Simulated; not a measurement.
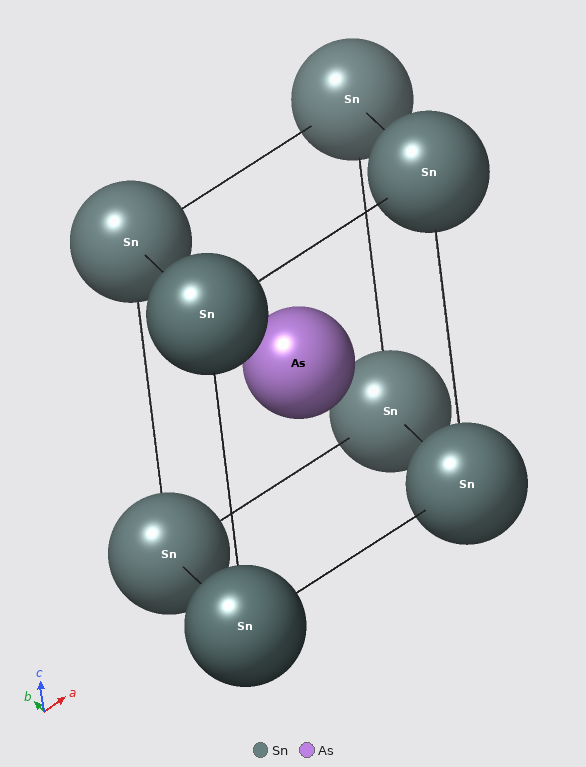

Structure drawing (spheres-only), viewed slightly off an axis. Thin lines show the simulation cell, with boundary atoms drawn in all their periodic places.

The input file of the run:
```yaml
crystal:
  lattice:
    - [0.0, 2.9022491013, 2.9022491013]
    - [2.9022491013, 0.0, 2.9022491013]
    - [2.9022491013, 2.9022491013, 0.0]
  atoms:
    - { symbol: Sn, position: [0.0, 0.0, 0.0] }
    - { symbol: As, position: [0.5, 0.5, 0.5] }
basis:
  ecutwfc: 420
kpoints:
  mp_grid: { grid: [16, 16, 16] }
  band_path:
    path:
      - [[0.0, 0.0, 0.0], [0.5, 0.0, 0.5], [0.625, 0.25, 0.625]]
      - [[0.375, 0.375, 0.75], [0.0, 0.0, 0.0], [0.5, 0.5, 0.5], [0.5, 0.25, 0.75], [0.5, 0.0, 0.5]]
    npoints: 14
hamiltonian:
  xc: pbe
scf:
  occupations: { method: gaussian, width: 0.1 }
  n_extra_bands: 6
output:
  forces: true
  stress: true
  eigenvalues: true
  populations: true
  dos: { projected: true, de: 0.02, nscf_kmesh: { grid: [20, 20, 20] } }
  bader: true
  write_density: true
  write_potential: true
  elf: true
  volumetric_format: npy
```
Run as:
```sh
dft run input.yaml --threads 1 --pin off --max-ram 2560MiB --backend cpu --events-out ev --progress --plain --runs-dir out
```

Method used: DFT PBE, scalar-relativistic, plane waves, PAW. It ran with a cutoff energy of 420 eV, 16×16×16 k-mesh, Gaussian smearing of 0.1 eV, no spin polarisation.

Give the Bader charge of each element.

Sn +0.66 e; As -0.66 e.

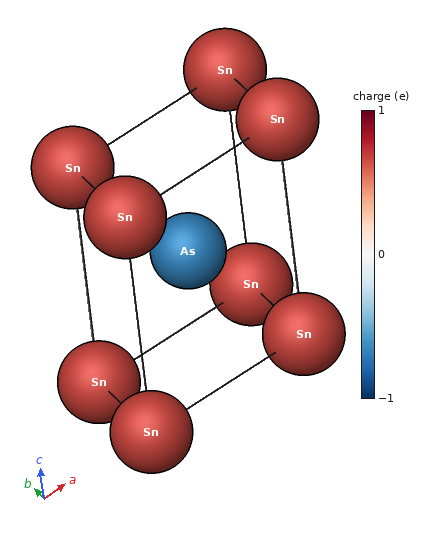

The atoms coloured by those charges.

Provenance: a structure as deposited in the Crystallography Open Database. Earlier steps of the study, as a rule a relaxation of our own, may have changed the cell and positions, so they can lie some per cent off the listed ones. A calculation with the program used it as input.

Time and hardware: a run of the PBE single point behind this (2 atoms in its input) took 25 s of wall time on one thread of Arm Neoverse V2, with a peak memory of 0.44 GiB. The host was shared, and the program was a development build.
